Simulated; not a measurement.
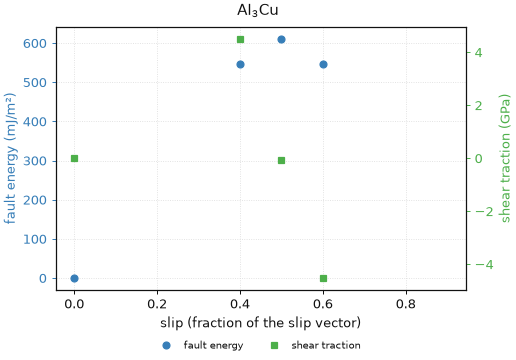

The plot gives the computed fault energy and shear traction against slip for Al₃Cu, space group P4/mmm (No. 123).

The given structure:
```xyz
8
Lattice="-2.7797 0.0000 0.0000 0.0000 -2.7797 0.0000 0.0000 0.0000 15.2059" Properties=species:S:1:pos:R:3 pbc="T T T"
Al    0.0000   -2.7797    1.0621
Al    0.0000   -2.7797    8.6651
Al   -1.3898   -1.3898   14.1445
Al   -1.3898   -1.3898    6.5415
Al   -1.3898   -1.3898    3.1857
Al   -1.3898   -1.3898   10.7887
Cu    0.0000    0.0000   12.4666
Cu    0.0000    0.0000    4.8636
```

Calculation: rigid slide of a crystal across a plane by tilting cell vector c, one fault a cell, unrelaxed, by plane-wave density functional theory with PAW datasets, free energies less that of the undisturbed cell; scalar-relativistic. Level: PBEsol, no spin polarisation.

- wave cutoff: 420 eV
- k mesh: 17×17×3
- occupations: Gaussian
- smearing width: 0.15 eV
- k shift: (0, 0, 0) (mesh steps)
- start: relaxed
- height of the cut: 0 (fraction of cell vector c)
- slip vector: (1, 0) (multiples of cell vectors a and b)

The points at slip 0.6, 0.7, 0.8 and 0.9 follow from computed ones by symmetry.

The points at slip 0.1, 0.2, 0.3, 0.7, 0.8 and 0.9 are left out of the plot. What values does the calculation give there?

```csv
slip (fraction of the slip vector),fault energy (mJ/m²),shear traction (GPa)
0.1,51.9,3.62
0.2,192.0,6.26
0.3,381.6,6.91
0.7,381.6,-6.91
0.8,192.0,-6.26
0.9,51.9,-3.62
```

Run times: 6 of the runs behind this (PBEsol single point; inputs of 8 atoms) took 14 to 65 s of wall time each (median 48 s), on 2 threads of Arm Neoverse V2. Launch command: `dft run input.yaml --threads 2 --pin off --max-ram 5120MiB --backend cpu --events-out ev --progress --plain --runs-dir out`. The hosts were shared, so the times are rough. The program was a development build.
